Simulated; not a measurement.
# TaN: what the fields show

```
Ta N
1.0
     0.00000    2.05406   -2.05406
     0.00000    2.34247    2.34247
     4.39653    0.00000    0.00000
Ta N
2 2
Direct
  0.00000 0.00000 0.50000
  0.50000 0.50000 0.00000
  0.00000 0.00000 0.00000
  0.50000 0.50000 0.50000
```

Space group Immm; changed on purpose from its base cell (strain +0.1312 x Voigt [0, 0, 0, 1, 0, 0], atoms carried along); computed pressure about 2 GPa in this cell.

These are results of DFT r2SCAN, scalar-relativistic, plane waves, PAW, not measurements.

The density is the valence pseudo-density of a PAW calculation; it isn't the true density close to the nuclei.

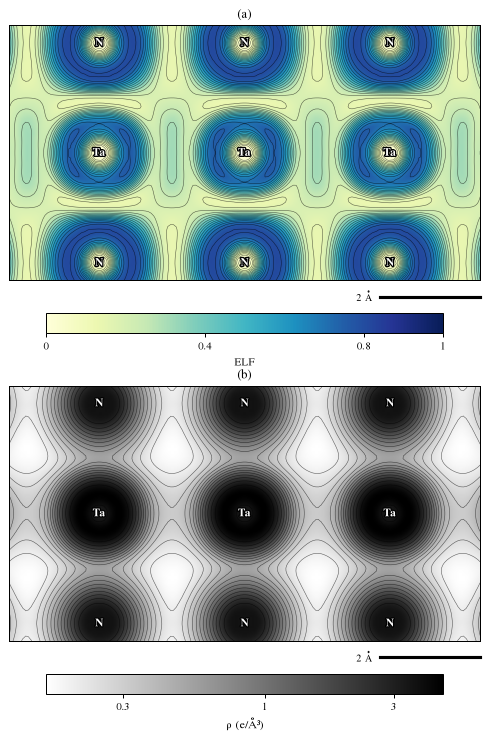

Figure 1. (a) ELF; (b) valence electron density on the (010) plane of the conventional cell.

Question: Read the bonding off the picture.

Answer: The section cuts through Ta and N sites.
Ta–N (2.20 Å): ρ at the midpoint is about 0.54 e/Å³; the ELF peaks at about 0.80 in the valence shell of N, 0.7 Å from its nucleus, and is about 0.15 at the midpoint: no localised pair shows between them.
Ta–Ta (2.90 Å): ρ at the midpoint is about 0.31 e/Å³; the ELF is about 0.30 at the midpoint.
Between the atoms the lowest density in this plane is 0.16 e/Å³.
The features right at Ta lie inside the PAW spheres, where the map follows smoothed inner orbitals and isn't to be read closely.

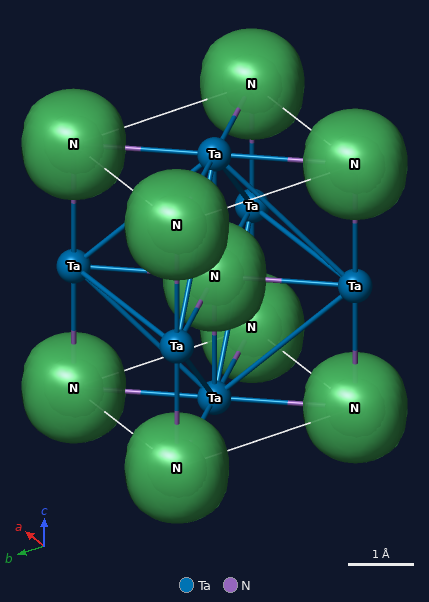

Figure 2. Isosurface of the electron localisation function at 0.7 (green), seen at an oblique angle. Only the valence region is drawn (cores and ρ < 0.01 e/Å³ removed). Sticks mark near contacts.

Question: Identify the bonds, lone pairs and shells in this picture.

Answer: At this value the surface marks out two regions wrapped around N (the valence shell of each), counted in one cell of 4 atoms. Regions shared between cells count once.

Question: Metal or insulator at this level of theory?

Answer: It has no gap at the Fermi level in this calculation; for some compounds with open d or f shells that is a failure of the functional, or of the magnetic order tried, and not a property.

Cost: the r2SCAN single point behind this (2 atoms in its input) took 76 s on one thread of Intel Xeon Platinum 8488C (Sapphire Rapids), with a peak memory of 0.94 GiB. The command was `dft run input.yaml --threads 1 --pin off --max-ram 2560MiB --backend cpu --events-out ev --progress --plain --runs-dir out`. The host was shared, and the program was a development build.
